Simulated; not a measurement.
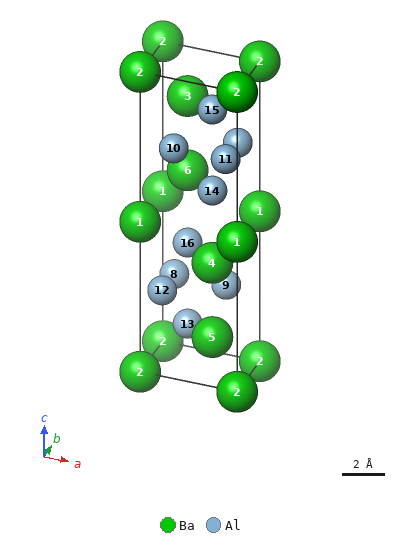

**Figure 1.** The input geometry (spheres-only view of the cell of the calculation, seen slightly off an axis; atoms are numbered from 1 in the order of the input).

**Single-point calculation, with input and output: Ba3Al5**

System: Ba3Al5 (P6₃/mmc, 16 atoms in the cell).
Method: DFT, PBE, plane waves, PAW, no spin polarisation.

The structure derives from a Materials Project entry. Figures and captions count atoms from 1; the log counts them from 0 in places.

### Input file
```yaml
crystal:
  lattice:
    - [6.0575645107, 0.0, 0.0]
    - [-3.0287822553, 5.2460047513, 0.0]
    - [0.0, 0.0, 14.7382034672]
  atoms:
    - { symbol: Ba, position: [0.0, 0.0, 0.5] }
    - { symbol: Ba, position: [0.0, 0.0, 0.0] }
    - { symbol: Ba, position: [0.3333333333, 0.6666666667, 0.8738831194] }
    - { symbol: Ba, position: [0.6666666667, 0.3333333333, 0.3738831194] }
    - { symbol: Ba, position: [0.6666666667, 0.3333333333, 0.1261168806] }
    - { symbol: Ba, position: [0.3333333333, 0.6666666667, 0.6261168806] }
    - { symbol: Al, position: [0.8451757969, 0.6903515937, 0.75] }
    - { symbol: Al, position: [0.1548242031, 0.8451757969, 0.25] }
    - { symbol: Al, position: [0.6903515937, 0.8451757969, 0.25] }
    - { symbol: Al, position: [0.3096484063, 0.1548242031, 0.75] }
    - { symbol: Al, position: [0.8451757969, 0.1548242031, 0.75] }
    - { symbol: Al, position: [0.1548242031, 0.3096484063, 0.25] }
    - { symbol: Al, position: [0.3333333333, 0.6666666667, 0.1148455707] }
    - { symbol: Al, position: [0.6666666667, 0.3333333333, 0.6148455707] }
    - { symbol: Al, position: [0.6666666667, 0.3333333333, 0.8851544293] }
    - { symbol: Al, position: [0.3333333333, 0.6666666667, 0.3851544293] }
basis:
  ecutwfc: 420
kpoints:
  mp_grid: { grid: [6, 6, 4] }
hamiltonian:
  xc: pbe
scf:
  occupations: { method: fermi_dirac, width: 0.2 }
  initial_density: { chi_scale: 0.3 }
output:
  forces: true
  eigenvalues: true
  stress: true
```

Run as:
```bash
dft run input.yaml --threads 1 --pin off --max-ram 2560MiB --backend cpu --events-out ev --progress --plain --runs-dir out
```

### What the program printed
```
band count auto-derived: 65 (N_el = 90.0; filled up to band 45; 61 by the electrons, moments and atoms)
Engine: dft, aarch64-unknown-linux-gnu
Pseudopotentials: kind: paw
Pseudopotential: Ba, paw, valence charge 10, recommended cutoff 420 eV (normal), Ba.paw
Pseudopotential: Al, paw, valence charge 3, recommended cutoff 420 eV (normal), Al.paw
Functional definition: PBE
  parameter kappa = 0.804
  parameter beta = 0.06672455060314922
  exchange = pbe_x(kappa = kappa, mu = beta*pi^2/3)
  correlation = pbe_c(beta = beta)
Crystal: 16 atoms, lattice volume = 468.351 Å³
Basis set: ecut = 420 eV, 9151 PW (Γ), exchange–correlation on 90×90×200 points (8 copies of the dense FFT grid, shifted against one another)
Bands: 65, of which v1, the nominal top of the filled ones, is band 45 counted from 1 (44 counted from 0)
Symmetry: 24 space group operations
Space group: P63/mmc (ITA 194), of the structure as read, at distance tolerance 7.8e-5 Å
k-points: 21 of 144
Non-local potential: Ba, projectors of the file, l = 0: 3, l = 1: 2, l = 2: 2, l = 3: 2
Non-local potential: Al, projectors of the file, l = 0: 2, l = 1: 2, l = 2: 1
PAW form: soft (Blöchl's): semilocal exchange-correlation on the pseudo side does not see the compensation charge
PAW one-centre angular grid: Ba, 194 points (default); XC on 64 Gauss nodes
PAW one-centre angular grid: Al, 110 points (default); XC on 64 Gauss nodes
Initial density: superposition of atomic densities (chi_scale 0.3, normalization cell, long waves kept (reshape's long-wave potential 0.10 eV rms))
Initial wavefunctions: pseudopotential atomic-orbital guess
Functional: x = pbe(κ = 0.804, μ = 0.2195149727645171), c = pbe(β = 0.06672455060314922)
SCF iter   1: F=—  HF=-41084.003036 eV  |F-HF|=—  |Δ(HF+E_count)|=         —  Δρ=3.41e-2  dr2=3.87e1  ethr=3.10e-3  ⟨swp⟩=14.4  Hψ=9900  notcnv=0
preconditioner: auto → Kerker (q_TF=auto, 2.073 Å⁻¹)  [metal: Δε(μ)=0.021 eV  Ē_g=9.609 eV  σ=0.200 eV  W_gap=0.03  n_scr=50 (ndim 8)  ℏωp=15.2 eV  f_vac=0.000  D(μ)=14.51/eV (n_scr^D=94)]
SCF iter   2: F=—  HF=-41078.889204 eV  |F-HF|=—  |Δ(HF+E_count)|=    5.11e0  Δρ=1.88e-2  dr2=1.03e1  ethr=3.10e-3  ⟨swp⟩=4.4  Hψ=2685  notcnv=0  defer=1
SCF iter   3: F=—  HF=-41076.779985 eV  |F-HF|=—  |Δ(HF+E_count)|=    2.11e0  Δρ=3.76e-3  dr2=1.37e-1  ethr=3.10e-3  ⟨swp⟩=5.5  Hψ=3455  notcnv=0  defer=1
SCF iter   4: F=—  HF=-41076.758641 eV  |F-HF|=—  |Δ(HF+E_count)|=   2.13e-2  Δρ=1.01e-3  dr2=1.63e-2  ethr=1.53e-4  ⟨swp⟩=2.5  Hψ=2140  notcnv=0
SCF iter   5: F=—  HF=-41076.756856 eV  |F-HF|=—  |Δ(HF+E_count)|=   1.78e-3  Δρ=2.48e-4  dr2=1.31e-3  ethr=1.81e-5  ⟨swp⟩=2.0  Hψ=1525  notcnv=0
SCF iter   6: F=—  HF=-41076.756762 eV  |F-HF|=—  |Δ(HF+E_count)|=   9.45e-5  Δρ=7.35e-5  dr2=9.13e-5  ethr=1.45e-6  ⟨swp⟩=2.0  Hψ=1715  notcnv=0
SCF iter   7: F=—  HF=-41076.756842 eV  |F-HF|=—  |Δ(HF+E_count)|=   7.99e-5  Δρ=2.27e-5  dr2=1.73e-5  ethr=1.01e-7  ⟨swp⟩=2.0  Hψ=1874  notcnv=0
SCF iter   8: F=—  HF=-41076.756839 eV  |F-HF|=—  |Δ(HF+E_count)|=   3.13e-6  Δρ=5.66e-6  dr2=6.56e-7  ethr=1.92e-8  ⟨swp⟩=2.0  Hψ=1712  notcnv=0
SCF iter   9: F=-41076.756839 eV  HF=-41076.756839 eV  |F-HF|=7.28e-10  |Δ(HF+E_count)|=   4.33e-8  Δρ=9.62e-7  dr2=7.37e-9  ethr=1.11e-10  ⟨swp⟩=13.6  Hψ=7951  notcnv=0
SCF 1 converged in 9 iterations: F = -41076.756839 eV  dr2 = 7.37e-9
  greatest PAW one-centre occupation: 0.956 electrons in one spin orbital (limit 2), on the Ba atom at site 0 (counted from 0), in its partial waves of l = 0
```

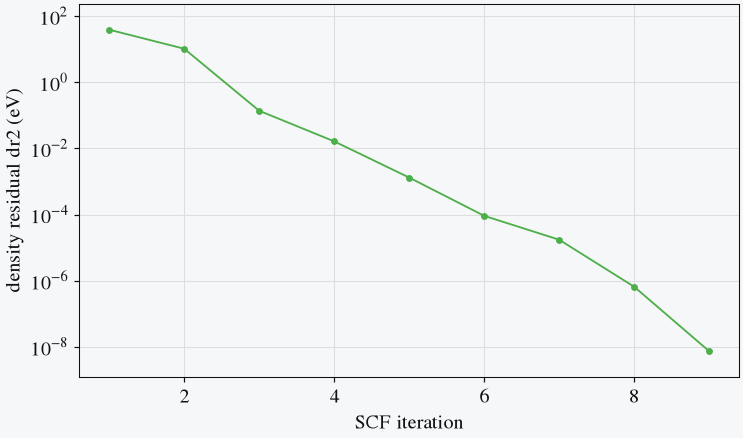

**Figure 2.** Convergence of the self-consistent field: density residual dr2 against the SCF iteration. The residual falls at every step.

```
SCF converged after 9 iterations
Free energy (F): -41076.756839 eV
Harris-Foulkes:  -41076.756839 eV  (|F-HF|=7.28e-10)
Internal energy: -41075.647641 eV  (E = F + TS)
E sigma→0 (E₀):  -41076.202240 eV
Entropy (-TS):   -1.109198 eV (-69.325 meV/atom)
Fermi energy:    7.339246 eV
--- Per-component energies (eV) ---
  E_band       = -273.002119
  E_kinetic    = 1224.687548
  E_local      = -1890.628777  (includes V_loc(G=0)·N_el)
  E_nonlocal   = 449.399200
  E_hartree    = 644.253008
  E_xc         = -1397.721211
  E_vxc        = -1093.107751  (∫ρ·V_xc dr)
  E_paw        = -36029.146549  (= ΣΔE_a)
  E_vpaw       = -251.858456  (= ΣTr[D̂ρ^β])
  E_aug_tail   = -0.000031  (compensation charges beyond the density's cutoff)
  E_ewald      = -4076.490830
  E_smearing   = -1.109198  (= −TS)
  E_closure    = -0.000000  (closes the sum)
  Σ components = -41076.756839   (vs F -41076.756839, Δ=0.00e0)
--- Forces (eV/Å), atoms counted from 1 ---
  atom   1  Ba    -0.00000000     0.00000000     0.00000000
  atom   2  Ba    -0.00000000     0.00000000     0.00000000
  atom   3  Ba     0.00000000     0.00000000     0.08454103
  atom   4  Ba    -0.00000000     0.00000000     0.08454103
  atom   5  Ba    -0.00000000     0.00000000    -0.08454103
  atom   6  Ba     0.00000000     0.00000000    -0.08454103
  atom   7  Al     0.00000000     0.02371260     0.00000000
  atom   8  Al    -0.02053571     0.01185630    -0.00000000
  atom   9  Al     0.02053571     0.01185630     0.00000000
  atom  10  Al    -0.02053571    -0.01185630    -0.00000000
  atom  11  Al     0.02053571    -0.01185630     0.00000000
  atom  12  Al    -0.00000000    -0.02371260    -0.00000000
  atom  13  Al     0.00000000    -0.00000000    -0.06651935
  atom  14  Al    -0.00000000     0.00000000    -0.06651935
  atom  15  Al    -0.00000000     0.00000000     0.06651935
  atom  16  Al     0.00000000    -0.00000000     0.06651935
  max |Σ_I F_I| component: 3.70e-17 eV/Å
--- Stress (GPa, compression-positive) ---
        0.086337       0.000000      -0.000000
        0.000000       0.086337       0.000000
       -0.000000       0.000000       0.173209
  P = ⅓ Tr σ = 0.1153 GPa (1.153 kbar)
--- Band table (eV; the first three rows and the last of 21) ---
  k-point 0: bands = ["-21.2638", "-21.2635", "-20.4297", "-20.4289", "-20.3563", "-20.3559", "-6.5674", "-6.5674", "-6.5607", "-6.5607", "-6.4608", "-6.4492", "-6.1718", "-6.1015", "-5.8047", "-5.8047", "-5.7068", "-5.7068", "-5.6896", "-5.6896", "-5.5963", "-5.5963", "-5.4778", "-5.3942", "-0.4415", "-0.2475", "2.0838", "2.5866", "3.3774", "3.4749", "3.8872", "3.8872", "4.0256", "4.0256", "4.7256", "5.6639", "5.8289", "5.8289", "6.0112", "6.0112", "6.0468", "6.0468", "6.2335", "6.4548", "6.4548", "7.4872", "7.4872", "7.5346", "8.0273", "8.0338", "8.0954", "8.0954", "9.3026", "9.3026", "9.3528", "9.5777", "9.7856", "9.7856", "10.4822", "10.4822", "10.5229", "10.8216", "10.8216", "10.9750", "10.9750"]
  k-point 1: bands = ["-21.2638", "-21.2635", "-20.4296", "-20.4290", "-20.3563", "-20.3560", "-6.5664", "-6.5664", "-6.5617", "-6.5617", "-6.4592", "-6.4510", "-6.1622", "-6.1126", "-5.7964", "-5.7964", "-5.7390", "-5.7390", "-5.6580", "-5.6580", "-5.6039", "-5.6039", "-5.4646", "-5.4056", "-0.4150", "-0.2781", "2.1460", "2.4953", "3.4001", "3.4664", "3.9054", "3.9054", "4.0030", "4.0030", "4.8637", "5.5213", "5.8664", "5.8664", "5.9914", "5.9914", "6.0852", "6.0852", "6.3218", "6.3706", "6.3706", "7.0708", "7.5899", "7.5899", "8.0130", "8.0130", "8.1417", "8.5554", "9.1426", "9.3318", "9.3318", "9.6285", "9.6285", "9.7449", "10.5990", "10.6559", "10.7430", "10.7430", "10.9296", "10.9296", "11.0480"]
  k-point 2: bands = ["-21.2636", "-21.2636", "-20.4293", "-20.4293", "-20.3561", "-20.3561", "-6.5641", "-6.5641", "-6.5641", "-6.5641", "-6.4553", "-6.4553", "-6.1382", "-6.1382", "-5.7731", "-5.7731", "-5.7731", "-5.7731", "-5.6255", "-5.6255", "-5.6255", "-5.6255", "-5.4343", "-5.4343", "-0.3486", "-0.3486", "2.3075", "2.3075", "3.4394", "3.4394", "3.9520", "3.9520", "3.9520", "3.9520", "5.1903", "5.1903", "5.9376", "5.9376", "5.9376", "5.9376", "6.2067", "6.2067", "6.2067", "6.2067", "6.5993", "6.5993", "7.8099", "7.8099", "7.8099", "7.8099", "8.4633", "8.4633", "9.4357", "9.4357", "9.4357", "9.4357", "9.5923", "9.5923", "10.3931", "10.3931", "11.0754", "11.0754", "11.0754", "11.0754", "11.2236"]
  k-point 20: bands = ["-21.2592", "-21.2592", "-20.4310", "-20.4310", "-20.3579", "-20.3579", "-6.6332", "-6.6332", "-6.6139", "-6.6139", "-6.5227", "-6.5227", "-6.0696", "-6.0696", "-5.8011", "-5.8011", "-5.7614", "-5.7614", "-5.6319", "-5.6319", "-5.6228", "-5.6228", "-5.4029", "-5.4029", "0.5353", "0.5353", "1.4310", "1.4310", "2.8165", "2.8165", "3.3761", "3.3761", "4.8315", "4.8315", "5.7531", "5.7531", "6.0392", "6.0392", "6.4061", "6.4061", "6.8388", "6.8388", "6.9149", "6.9149", "7.1384", "7.1384", "7.9680", "7.9680", "8.6104", "8.6104", "8.7909", "8.7909", "8.8396", "8.8396", "9.3518", "9.3518", "9.5754", "9.5754", "9.7441", "9.7441", "10.1073", "10.1073", "10.2337", "10.2337", "10.4078"]
```

### Key numbers

```csv
quantity,value
outcome,converged
space group (tolerance 0.01 Å),P6₃/mmc (194)
electrons treated,90
free energy,−41076.7568 eV
Fermi energy,7.339 eV
gap on the k-point mesh,none (metallic)
pressure,0.12 GPa
largest force (length of the vector),0.085 eV/Å
hardware,"1 thread of Arm Neoverse V1, 112 GiB of memory available, shared host"
wall time,90 s
peak memory,0.89 GiB
```

### Remarks

Settings chosen away from the usual ones: scf.occupations.method set to fermi_dirac (from gaussian); scf.occupations.width set to 0.2 (from 0.1); scf.initial_density.chi_scale set to 0.3. These settings are looser than, or depart from, a standard set-up, so the numbers are not reference values for this system.
